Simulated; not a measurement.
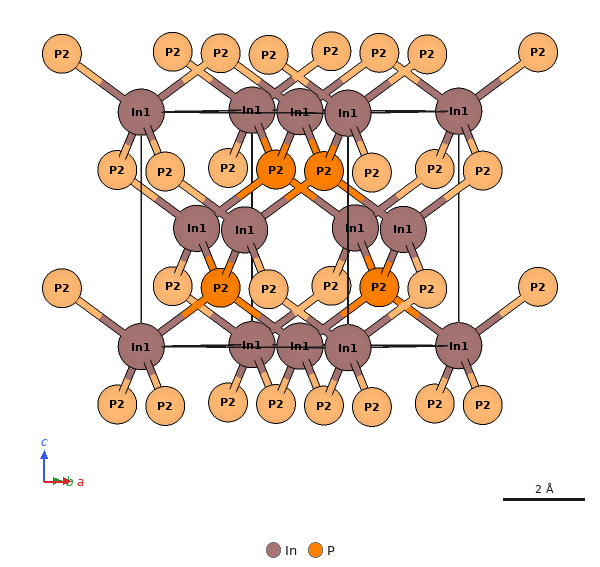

Fig. 1: The structure as given in the input (ball-and-stick view of the cell 4 times as large as that of the calculation, set on its symmetry axes, seen at an oblique angle; neighbours outside the cell are drawn fainter; atoms are numbered from 1 in the order of the input). An atom can appear more than once, as a periodic image.

Geometry relaxation, with input and output: InP

The run: geometry relaxation of InP (F-43m, 2 atoms in the cell). Method and program: DFT PBE, scalar-relativistic, plane waves, PAW, no spin polarisation.

The structure derives from an entry of the Crystallography Open Database. Figures and captions count atoms from 1; the log counts them from 0 in places.

**Input file**
```yaml
crystal:
  lattice:
    - [0.0, -2.9305, -2.9305]
    - [2.9305, 0.0, -2.9305]
    - [2.9305, -2.9305, 0.0]
  atoms:
    - { symbol: In, position: [0.0, 0.0, 0.0] }
    - { symbol: P, position: [0.75, 0.75, 0.75] }
basis:
  ecutwfc: 420
kpoints:
  mp_grid: { grid: [8, 8, 8] }
hamiltonian:
  xc: pbe
scf:
  occupations: { method: gaussian, width: 0.02 }
output:
  forces: true
  stress: true
  eigenvalues: true
  write_density: true
  write_potential: true
  elf: true
  volumetric_format: npy
relax:
  adjacent_minimum: "off"
  f_tol: 0.005
  max_steps: 80
  cell: { stress_tol: 0.05 }
```

Run on 1 thread of AMD EPYC (Zen 5), 32 GiB of memory available, shared host.

Launch command:
```bash
dft run input.yaml --threads 1 --pin off --max-ram 2560MiB --backend cpu --events-out ev --progress --plain --runs-dir out
```

**The program's output**
```
Engine: dft, x86_64-unknown-linux-gnu
Pseudopotentials: kind: paw
Pseudopotential: In, paw, valence charge 13, recommended cutoff 420 eV (normal), In.paw
Pseudopotential: P, paw, valence charge 5, recommended cutoff 420 eV (normal), P.paw
Functional definition: PBE
  parameter kappa = 0.804
  parameter beta = 0.06672455060314922
  exchange = pbe_x(kappa = kappa, mu = beta*pi^2/3)
  correlation = pbe_c(beta = beta)
Crystal: 2 atoms, lattice volume = 50.333 Å³
Basis set: ecut = 420 eV, 941 PW (Γ), exchange–correlation on 60×60×60 points (8 copies of the dense FFT grid, shifted against one another)
Bands: 13, of which v1, the nominal top of the filled ones, is band 9 counted from 1 (8 counted from 0)
Symmetry: 24 space group operations
Space group: F-43m (ITA 216), of the structure as read, at distance tolerance 3.7e-5 Å
k-points: 29 of 512 (time reversal used)
Non-local potential: In, projectors of the file, l = 0: 2, l = 1: 2, l = 2: 2, l = 3: 2
Non-local potential: P, projectors of the file, l = 0: 2, l = 1: 2, l = 2: 2
PAW form: soft (Blöchl's): semilocal exchange-correlation on the pseudo side does not see the compensation charge
PAW one-centre angular grid: In, 590 points (default); XC on 64 Gauss nodes
PAW one-centre angular grid: P, 110 points (default); XC on 64 Gauss nodes
Initial density: superposition of atomic densities (neutral atoms: chi_scale 0, normalization atom), corrected by the library's trained network
Initial wavefunctions: pseudopotential atomic-orbital guess
Functional: x = pbe(κ = 0.804, μ = 0.2195149727645171), c = pbe(β = 0.06672455060314922)
SCF iter   1: F=—  HF=-6353.983265 eV  |F-HF|=—  |Δ(HF+E_count)|=         —  Δρ=1.96e-3  dr2=4.08e-3  ethr=1.77e-3  ⟨swp⟩=6.6  Hψ=2615  notcnv=0
preconditioner: auto → none  [insulator: Δε(μ)=0.702 eV  Ē_g=14.748 eV  σ=0.020 eV  W_gap=1.00  n_scr=14 (ndim 8)  ℏωp=22.2 eV  f_vac=0.021  D(μ)=0.00/eV (n_scr^D=0)  ε∞_Penn≈3.3]
SCF iter   2: F=—  HF=-6353.981166 eV  |F-HF|=—  |Δ(HF+E_count)|=   2.10e-3  Δρ=1.21e-3  dr2=7.30e-4  ethr=2.26e-5  ⟨swp⟩=2.9  Hψ=1078  notcnv=0
SCF iter   3: F=—  HF=-6353.980960 eV  |F-HF|=—  |Δ(HF+E_count)|=   2.07e-4  Δρ=3.63e-4  dr2=6.63e-5  ethr=4.06e-6  ⟨swp⟩=2.0  Hψ=651  notcnv=0
SCF iter   4: F=—  HF=-6353.981006 eV  |F-HF|=—  |Δ(HF+E_count)|=   4.60e-5  Δρ=1.20e-4  dr2=5.58e-6  ethr=3.68e-7  ⟨swp⟩=2.0  Hψ=646  notcnv=0
SCF iter   5: F=—  HF=-6353.981008 eV  |F-HF|=—  |Δ(HF+E_count)|=   1.73e-6  Δρ=6.49e-5  dr2=1.99e-6  ethr=3.10e-8  ⟨swp⟩=2.0  Hψ=638  notcnv=0
SCF iter   6: F=-6353.981007 eV  HF=-6353.981007 eV  |F-HF|=3.20e-8  |Δ(HF+E_count)|=   4.30e-7  Δρ=1.17e-5  dr2=6.10e-8  ethr=5.56e-10  ⟨swp⟩=11.1  Hψ=3602  notcnv=0
SCF 1 converged in 6 iterations: F = -6353.981007 eV  dr2 = 6.10e-8
  greatest PAW one-centre occupation: 0.981 electrons in one spin orbital (limit 2), on the In atom at site 0 (counted from 0), in its partial waves of l = 2
relax step   1: F+E_penalty+E_count = -6353.98100711 eV  Δ(F+E_penalty+E_count) = +0.000e0 eV  max|allowed force component| = 2.591e-16 eV/Å  Δτ_max = 0.0000 Å  P = +3.336 GPa  Ω = 50.333 Å³  (6 SCF iters, dr2 threshold 1.00e-7 eV, accepted)
Crystal: 2 atoms, lattice volume = 53.207 Å³
Basis set: ecut = 420 eV, 1037 PW (Γ), exchange–correlation on 60×60×60 points (8 copies of the dense FFT grid, shifted against one another)
Initial density: handed on by an earlier stage of this run
Initial wavefunctions: those handed on with the density
iter 1 solved again at ethr=3.44e-5 eV; its pass at ethr=3.10e-3 eV (dr2=6.20e-3 eV) is discarded
SCF iter   1: F=—  HF=-6354.006812 eV  |F-HF|=—  |Δ(HF+E_count)|=         —  Δρ=2.44e-3  dr2=6.12e-3  ethr=3.44e-5  ⟨swp⟩=2.0  Hψ=3002  notcnv=0
preconditioner: auto → none  [insulator: Δε(μ)=0.394 eV  Ē_g=14.526 eV  σ=0.020 eV  W_gap=1.00  n_scr=14 (ndim 8)  ℏωp=21.6 eV  f_vac=0.030  D(μ)=0.00/eV (n_scr^D=0)  ε∞_Penn≈3.2]
SCF iter   2: F=—  HF=-6354.005459 eV  |F-HF|=—  |Δ(HF+E_count)|=   1.35e-3  Δρ=9.14e-4  dr2=4.79e-4  ethr=3.40e-5  ⟨swp⟩=2.2  Hψ=608  notcnv=0
SCF iter   3: F=—  HF=-6354.005478 eV  |F-HF|=—  |Δ(HF+E_count)|=   1.90e-5  Δρ=3.97e-4  dr2=8.63e-5  ethr=2.66e-6  ⟨swp⟩=3.0  Hψ=660  notcnv=0
SCF iter   4: F=—  HF=-6354.005521 eV  |F-HF|=—  |Δ(HF+E_count)|=   4.30e-5  Δρ=2.07e-4  dr2=2.32e-5  ethr=4.79e-7  ⟨swp⟩=2.9  Hψ=659  notcnv=0
SCF iter   5: F=—  HF=-6354.005528 eV  |F-HF|=—  |Δ(HF+E_count)|=   6.62e-6  Δρ=4.60e-5  dr2=1.15e-6  ethr=1.29e-7  ⟨swp⟩=3.0  Hψ=670  notcnv=0
SCF iter   6: F=-6354.005528 eV  HF=-6354.005528 eV  |F-HF|=9.42e-9  |Δ(HF+E_count)|=   9.35e-7  Δρ=4.74e-6  dr2=1.71e-8  ethr=1.11e-9  ⟨swp⟩=12.1  Hψ=3137  notcnv=0
SCF 2 converged in 6 iterations: F = -6354.005528 eV  dr2 = 1.71e-8
  Residual-converged pass: ⟨swp⟩=1.1  Hψ=495  notcnv=0  max |occ|·‖R‖ = 6.9e-9 eV (tolerance 1.0e-8 eV)  dr2=1.71e-8  dr2_onsite=7.62e-10  max |Δocc| = 6.7e-55
relax step   2: F+E_penalty+E_count = -6354.00552847 eV  Δ(F+E_penalty+E_count) = -2.452e-2 eV  max|allowed force component| = 9.714e-17 eV/Å  Δτ_max = 0.0000 Å  P = -0.338 GPa  Ω = 53.207 Å³  energy of the carried Pulay correction = -6.762e-4 eV  (6 SCF iters, dr2 threshold 2.00e-7 eV, accepted)
Crystal: 2 atoms, lattice volume = 52.929 Å³
iter 1 solved again at ethr=2.58e-7 eV; its pass at ethr=3.10e-3 eV (dr2=4.64e-5 eV) is discarded
SCF iter   1: F=—  HF=-6354.005922 eV  |F-HF|=—  |Δ(HF+E_count)|=         —  Δρ=2.20e-4  dr2=4.87e-5  ethr=2.58e-7  ⟨swp⟩=2.9  Hψ=2770  notcnv=0
preconditioner: auto → none  [insulator: Δε(μ)=0.442 eV  Ē_g=14.531 eV  σ=0.020 eV  W_gap=1.00  n_scr=14 (ndim 8)  ℏωp=21.7 eV  f_vac=0.019  D(μ)=0.00/eV (n_scr^D=0)  ε∞_Penn≈3.2]
SCF iter   2: F=—  HF=-6354.005912 eV  |F-HF|=—  |Δ(HF+E_count)|=   9.90e-6  Δρ=8.27e-5  dr2=3.80e-6  ethr=2.58e-7  ⟨swp⟩=2.0  Hψ=486  notcnv=0
SCF iter   3: F=—  HF=-6354.005912 eV  |F-HF|=—  |Δ(HF+E_count)|=   4.15e-8  Δρ=3.54e-5  dr2=6.58e-7  ethr=2.11e-8  ⟨swp⟩=3.0  Hψ=665  notcnv=0
SCF iter   4: F=-6354.005912 eV  HF=-6354.005912 eV  |F-HF|=1.11e-8  |Δ(HF+E_count)|=   2.78e-7  Δρ=1.84e-5  dr2=1.76e-7  ethr=1.11e-9  ⟨swp⟩=10.5  Hψ=2969  notcnv=0
SCF 3 converged in 4 iterations: F = -6354.005912 eV  dr2 = 1.76e-7
relax step   3: F+E_penalty+E_count = -6354.00591215 eV  Δ(F+E_penalty+E_count) = -3.837e-4 eV  max|allowed force component| = 6.939e-17 eV/Å  Δτ_max = 0.0000 Å  P = -0.030 GPa  Ω = 52.929 Å³  energy of the carried Pulay correction = -6.124e-4 eV  (4 SCF iters, dr2 threshold 2.00e-7 eV, accepted)
Initial wavefunctions: pseudopotential atomic-orbital guess (no wavefunctions were taken with the density)
iter 1 solved again at ethr=1.09e-6 eV; its pass at ethr=3.10e-3 eV (dr2=1.96e-4 eV) is discarded
SCF iter   1: F=—  HF=-6354.006543 eV  |F-HF|=—  |Δ(HF+E_count)|=         —  Δρ=7.61e-5  dr2=6.21e-7  ethr=1.09e-6  ⟨swp⟩=3.3  Hψ=3570  notcnv=0
eigensolver tolerance schedule: the retry pair's looser diagonalisation over-reported the residual by 315.19 of it (diagonalisation noise at 0.12 of the residual, at the tolerance the schedule requests for it); recorded, not acted on — ethr = c·dr2/N_el stays at c = 1.0e-1
preconditioner: auto → none  [insulator: Δε(μ)=0.440 eV  Ē_g=14.532 eV  σ=0.020 eV  W_gap=1.00  n_scr=14 (ndim 8)  ℏωp=21.7 eV  f_vac=0.019  D(μ)=0.00/eV (n_scr^D=0)  ε∞_Penn≈3.2]
SCF iter   2: F=—  HF=-6354.006545 eV  |F-HF|=—  |Δ(HF+E_count)|=   2.76e-6  Δρ=3.49e-5  dr2=1.47e-7  ethr=3.45e-9  ⟨swp⟩=2.3  Hψ=629  notcnv=0
SCF iter   3: F=—  HF=-6354.006546 eV  |F-HF|=—  |Δ(HF+E_count)|=   7.23e-7  Δρ=9.22e-6  dr2=2.53e-8  ethr=8.18e-10  ⟨swp⟩=2.8  Hψ=637  notcnv=0
SCF iter   4: F=—  HF=-6354.006546 eV  |F-HF|=—  |Δ(HF+E_count)|=   2.59e-8  Δρ=1.81e-6  dr2=8.69e-10  ethr=1.41e-10  ⟨swp⟩=2.0  Hψ=638  notcnv=0
SCF iter   5: F=—  HF=-6354.006546 eV  |F-HF|=—  |Δ(HF+E_count)|=   1.33e-9  Δρ=5.43e-7  dr2=6.62e-11  ethr=4.83e-12  ⟨swp⟩=2.3  Hψ=506  notcnv=0
SCF iter   6: F=-6354.006546 eV  HF=-6354.006546 eV  |F-HF|=4.55e-12  |Δ(HF+E_count)|=  1.39e-10  Δρ=1.08e-7  dr2=3.18e-12  ethr=1.00e-12  ⟨swp⟩=7.9  Hψ=2046  notcnv=0
SCF 4 converged in 6 iterations: F = -6354.006546 eV  dr2 = 3.18e-12
relax step   4: F+E_penalty+E_count = -6354.00654624 eV  Δ(F+E_penalty+E_count) = -6.341e-4 eV  max|allowed force component| = 8.789e-17 eV/Å  Δτ_max = 0.0000 Å  P = -0.029 GPa  Ω = 52.929 Å³  stress off target by 2.86e-2 GPa  SCF on the basis re-selected at this cell (its energy is not comparable with the rows above)  (6 SCF iters)
```

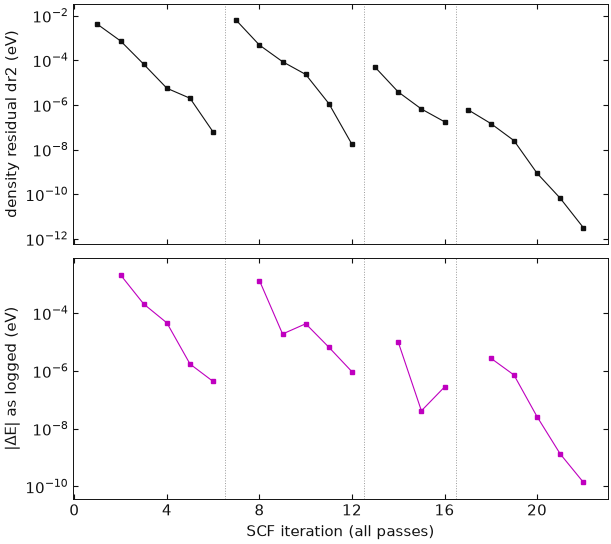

Fig. 2: Convergence of the self-consistent field: density residual dr2 and size of the energy change against the SCF iteration. The dotted lines part the SCF passes of the relaxation: geometry steps, rejected trials and re-solves on a re-selected basis. The passes take 6, 6, 4 and 6 iterations.

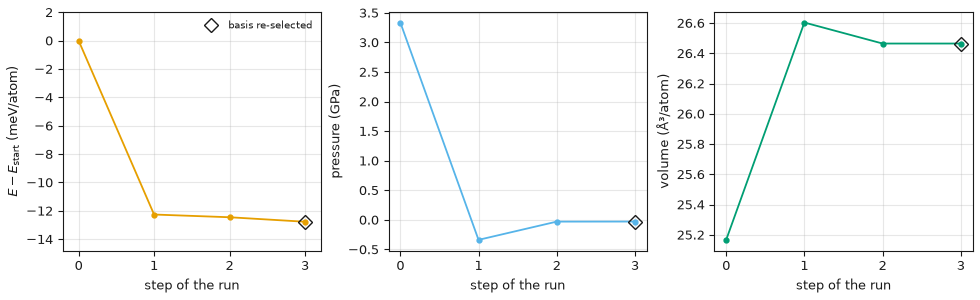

Fig. 3: Progress of the relaxation, step by step (the first geometry is step 0 here and step 1 in the log).

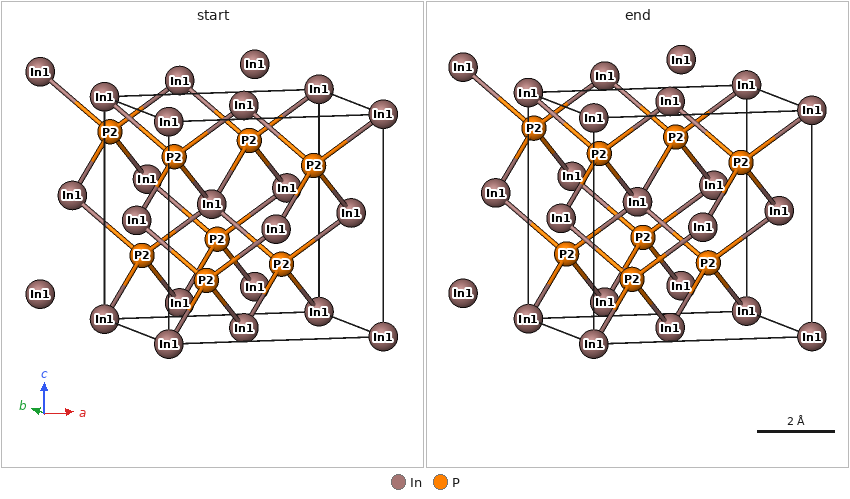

Fig. 4: Before (left) and after (right) the relaxation, at one scale (ball-and-stick view of the cell 4 times as large as that of the calculation, set on its symmetry axes, repeated 1 × 2 × 1, seen slightly off an axis). The atoms keep their places relative to the cell (all moves are under 0.005 Å). The drawn cell changes as follows: a = b = c 5.861 → 5.960 Å (+1.7 %); the volume changes by +5.2 %. Among the contacts that change: In1–P2 2.538 → 2.581 Å. The space group stays F-43m (No. 216). The energy falls by 12.5 meV per atom in 2 geometry steps. All forces vanish by symmetry, so only the cell relaxes. The pressure goes from 3.34 to −0.03 GPa. A last SCF at the same geometry on a re-selected plane-wave basis shifts the energy by −0.3 meV per atom. (Atoms are counted from 1 in the order of the input.)

```
basis re-selected at this cell: Δ(F+E_penalty+E_count) = -6.341e-4 eV, ΔP = +0.001 GPa vs the last step (what re-selecting the basis moved, of the pressure what is left beyond the Pulay correction that the steps carried, after the strain that the cell walked since its last selection, with what the two solves' SCF thresholds leave and, on support functions, any second-order correction that the steps lacked; it is no measure of the basis error at this ecutwfc). This SCF's stress stands 2.86e-2 GPa from its target on what of the cell is left free (relax.cell.stress_tol is 5.00e-2 GPa) and its largest allowed force component is 8.79e-17 eV/Å (relax.f_tol is 5.00e-3 eV/Å): within both
SCF converged after 6 iterations
Free energy (F): -6354.006546 eV
Harris-Foulkes:  -6354.006546 eV  (|F-HF|=4.55e-12)
Internal energy: -6354.006546 eV  (E = F + TS)
E sigma→0 (E₀):  -6354.006546 eV
Fermi energy:    6.595966 eV
--- Per-component energies (eV) ---
  E_band       = -61.237787
  E_kinetic    = 312.196014
  E_local      = -1428.476521  (includes V_loc(G=0)·N_el)
  E_nonlocal   = 401.288701
  E_hartree    = 562.535962
  E_xc         = -275.995901
  E_vxc        = -159.057279  (∫ρ·V_xc dr)
  E_paw        = -4725.137189  (= ΣΔE_a)
  E_vpaw       = -312.260612  (= ΣTr[D̂ρ^β])
  E_aug_tail   = 0.000028  (compensation charges beyond the density's cutoff)
  E_ewald      = -1200.417641
  E_smearing   = -0.000000  (= −TS)
  E_closure    = 0.000000  (closes the sum)
  Σ components = -6354.006546   (vs F -6354.006546, Δ=0.00e0)
--- Forces (eV/Å), atoms counted from 1 ---
  atom   1  In    -0.00000000    -0.00000000     0.00000000
  atom   2  P      0.00000000     0.00000000     0.00000000
  max |Σ_I F_I| component: 6.94e-17 eV/Å
--- Stress (GPa, compression-positive) ---
       -0.028566      -0.000000      -0.000000
       -0.000000      -0.028566       0.000000
       -0.000000       0.000000      -0.028566
  P = ⅓ Tr σ = -0.0286 GPa (-0.286 kbar)
--- Band table (eV; the first three rows and the last of 29) ---
  k-point 0: bands = ["-7.7206", "-7.7206", "-7.7206", "-7.5921", "-7.5921", "-4.8092", "6.3753", "6.3753", "6.3753", "6.8157", "10.4616", "10.4616", "10.4616"]
  k-point 1: bands = ["-7.7357", "-7.7143", "-7.7143", "-7.5920", "-7.5920", "-4.6448", "4.8250", "6.2048", "6.2048", "7.8331", "10.5752", "10.7212", "10.7212"]
  k-point 2: bands = ["-7.7708", "-7.7010", "-7.7010", "-7.5898", "-7.5898", "-4.1868", "3.0280", "5.8614", "5.8614", "8.0272", "11.1288", "11.1288", "11.5539"]
  k-point 28: bands = ["-7.8470", "-7.6703", "-7.6394", "-7.6088", "-7.5792", "-2.5854", "0.9770", "3.6286", "3.6840", "10.5497", "10.6609", "11.8171", "12.5808"]
--- Relaxed structure (3 steps of the walk, 3 accepted, 1 SCFs on fresh bases) ---
  F+E_penalty+E_count = -6354.00654624 eV   max|allowed force component| = 8.789e-17 eV/Å   (the final SCF, on the basis selected at the relaxed cell)
  cell:  # Å, volume = 52.9290 Å³
    - [4.216420357221101e-33, -2.9800342081831652, -2.9800342081831652]
    - [2.9800342081831652, -1.304415240421271e-32, -2.9800342081831652]
    - [2.9800342081831652, -2.9800342081831652, -1.0738496559327456e-32]
  atoms:
    - { symbol: In, position: [1.4567973758943432e-33, -1.5006108308084588e-33, -1.7415848328360945e-33] }
    - { symbol: P, position: [0.7500000000000001, 0.7500000000000001, 0.7500000000000001] }
```

**Trajectory as extended XYZ (Å, eV, eV/Å), 4 frames, from step=1 to step=4**
```
2
Lattice="0.0000 -2.9305 -2.9305 2.9305 0.0000 -2.9305 2.9305 -2.9305 0.0000" Properties=species:S:1:pos:R:3:forces:R:3 step=1 energy=-6353.98101 pressure_GPa=3.34
In    0.0000    0.0000    0.0000    0.0000   0.0000   0.0000
P     4.3957   -4.3957   -4.3957    0.0000   0.0000   0.0000
2
Lattice="0.0000 -2.9852 -2.9852 2.9852 0.0000 -2.9852 2.9852 -2.9852 0.0000" Properties=species:S:1:pos:R:3:forces:R:3 step=2 energy=-6354.00553 pressure_GPa=-0.34
In    0.0000    0.0000    0.0000    0.0000   0.0000   0.0000
P     4.4779   -4.4779   -4.4779    0.0000   0.0000   0.0000
2
Lattice="0.0000 -2.9800 -2.9800 2.9800 0.0000 -2.9800 2.9800 -2.9800 0.0000" Properties=species:S:1:pos:R:3:forces:R:3 step=3 energy=-6354.00591 pressure_GPa=-0.03
In    0.0000    0.0000    0.0000    0.0000   0.0000   0.0000
P     4.4701   -4.4701   -4.4701    0.0000   0.0000   0.0000
2
Lattice="0.0000 -2.9800 -2.9800 2.9800 0.0000 -2.9800 2.9800 -2.9800 0.0000" Properties=species:S:1:pos:R:3:forces:R:3 step=4 energy=-6354.00655 pressure_GPa=-0.03
In    0.0000    0.0000    0.0000    0.0000   0.0000   0.0000
P     4.4701   -4.4701   -4.4701    0.0000   0.0000   0.0000
```

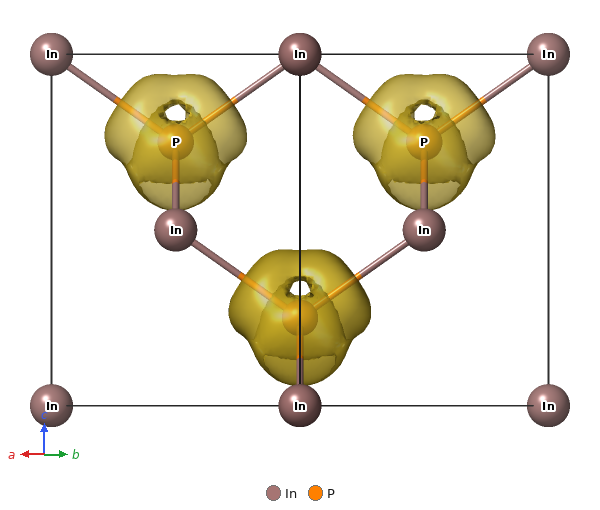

Fig. 5: Isosurface of the ELF at 0.75 (yellow), seen along [110]. Core shells and regions of very low density are left out. Sticks mark near contacts. The outline is the cell set on symmetry axes. Values along some short contacts: In–P (2.58 Å): the ELF is about 0.55 at the midpoint. The plotted fields are those of the smooth pseudo-waves, so they aren't physical inside the PAW spheres.

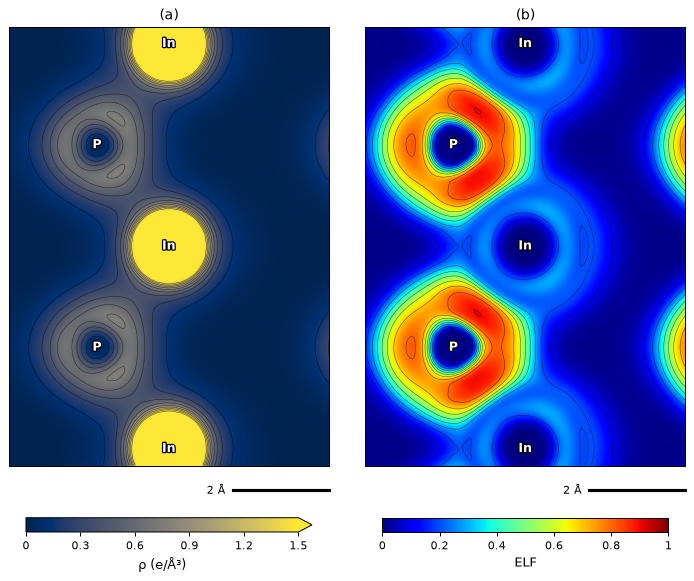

Fig. 6: (a) valence charge density (pseudo); (b) electron localisation function on the (011) plane of the conventional cell. The section cuts through In and P sites. In–P (2.58 Å): ρ is about 0.43 e/Å³ halfway; the ELF is about 0.55 at the midpoint. Away from the nuclei the density in this plane falls to 0.01 e/Å³ at its lowest.

**Summary**

- outcome: converged
- space group (tolerance 0.01 Å): F-43m (216)
- electrons treated: 18
- free energy: −6354.0065 eV
- Fermi energy: 6.596 eV
- gap on the k-point mesh: 0.44 eV
- pressure: −0.03 GPa
- final volume: 52.93 Å³
- largest force (length of the vector) at the end: under 0.001 eV/Å
- final cell: a = 4.214 Å, b = 4.214 Å, c = 4.214 Å, α = 60.00°, β = 60.00°, γ = 60.00°
- wall time: 4.1 s
- peak memory: 0.41 GiB
